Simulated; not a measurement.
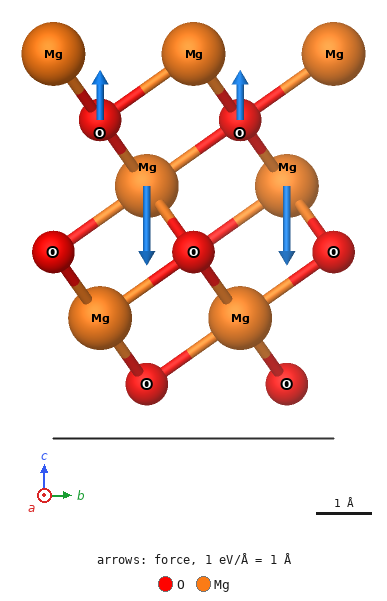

Starting geometry of a slab of composition MgO (cut from the Fm-3m phase) with the computed forces as blue arrows. A ball-and-stick model of the cell of the calculation, outlined in the plane, without the vacuum, seen along the a axis.

Case: clean slab, lower planes held. The slab is the (1 1 1) face of MgO. 12 atoms are held fixed.

Method: DFT PBE+D3(BJ), scalar-relativistic, plane waves, PAW. Set-up: plane-wave cutoff 420 eV; k-point mesh 3 × 3 × 1; occupations gaussian; smearing width 0.05 eV; no spin polarisation; dipole correction; atoms relaxed in a fixed cell; force threshold 0.03 eV/Å; at most 70 steps.

### Is this structure relaxed? If not, where do the atoms go?

It isn't relaxed: the largest force vector, on Mg atoms, is 1.47 eV/Å. The atoms end up moving mostly along the starting forces (cosine between the two patterns 0.97). The largest moves, 0.095 Å, are those of Mg atoms. By element the largest moves are Mg 0.095 Å, O 0.050 Å. The lattice vectors keep their values. Some distances before and after: Mg–O 2.104 → 2.191 Å, Mg–O 2.104 → 2.050 Å. Among the angles between lasting bonds that change: O–Mg–O 180.0° → 174.7°, Mg–O–Mg 180.0° → 175.1°, Mg–O–Mg 90.0° → 85.5°. Over 3 accepted moves (4 points after the start) the energy falls by 0.371 eV per cell of the calculation. The largest force component left free by the constraints goes from 1.5 to 0.012 eV/Å. 1 step only repeated the SCF at the same geometry. Cost: 41 s on 4 threads of Arm Neoverse V2, on a shared host, peak memory 1.2 GiB.
